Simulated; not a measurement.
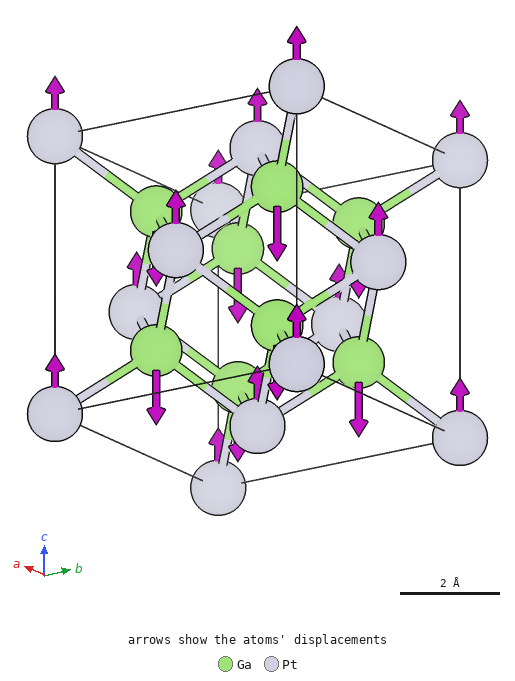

The lowest optical mode of solid Ga$_{2}$Pt, space group Fm-3m (No. 225), at the zone centre. The purple arrows are the displacements of the atoms (eigenvector over the root of the mass), of arbitrary overall length and sign. The picture is a ball-and-stick view of the conventional cell (4 times the calculation's cell), seen from a free direction. Lengths and directions refer to the drawn axes.

The calculation used an electronic-structure code, DFT PBEsol, scalar-relativistic, plane waves, PAW. Settings: plane-wave cutoff 420 eV; k-point mesh 12 × 12 × 12; occupations fermi dirac; smearing width 0.15 eV; no spin polarisation.

The frequencies depend somewhat on the k-mesh and the smearing.

### Is this crystal at a minimum with respect to the drawn distortion?

Yes: this softest mode has a real frequency, and so have all others here. That speaks for this wave vector alone: the rest of the zone wasn't checked in this run. This is the T₁u mode (triply degenerate; one member of the set is drawn) at 166 cm⁻¹, the lowest optical level, infrared-active by symmetry. The Ga sublattice moves against the Pt sublattice, along c; the kinetic energy is shared as Ga 58 %, Pt 42 %. The crystal is a metal, so free carriers screen the infrared response.

A run of the PBEsol phonon calculation behind this took 59 s (wall time) on one thread of Arm Neoverse V2, with a peak memory of 0.93 GiB. Launch command: `dft run input.yaml --threads 1 --pin off --max-ram 3072MiB --backend cpu --events-out ev --progress --plain --runs-dir out`. The host was shared, so the time is rough. The program was a development build.
